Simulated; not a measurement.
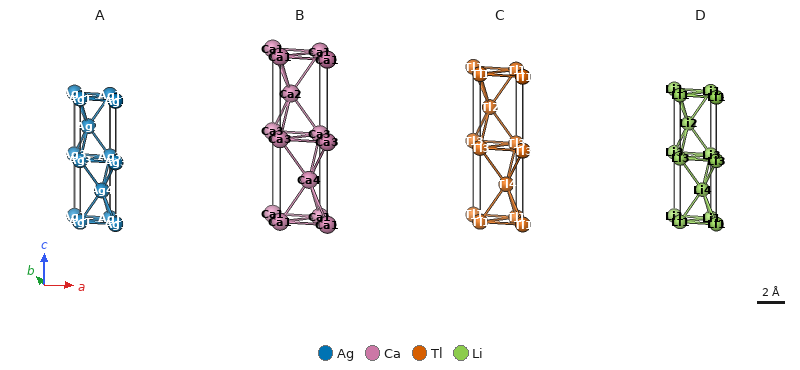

One structure type (space group P6_3/mmc for the parent) with different elements on its sites, each relaxed in cell and atoms to zero pressure (within 0.1 GPa). The picture is a ball-and-stick view of the cell of the calculation, seen from a free direction.

These are results of an electronic-structure code, DFT PBE+D3(BJ), scalar-relativistic, plane waves, PAW, not measurements. Set-up: plane-wave cutoff 420 eV; occupations gaussian; smearing width 0.1 eV; no spin polarisation. The k-mesh is chosen for each cell (18×18×6, 12×12×4).

Question: Give the formulas, and rank the crystals by volume per atom, smallest first.

Answer: A = Ag (16.9 Å³), D = Li (18.3 Å³), C = Tl (29.4 Å³), B = Ca (40.2 Å³).

Timing: 4 of the runs behind this (PBE+D3(BJ) cell relaxation; inputs of 4 atoms) took 20 to 99 s of wall time each, on one thread of Arm Neoverse V1. The hosts were shared with other jobs. The program was a development build.
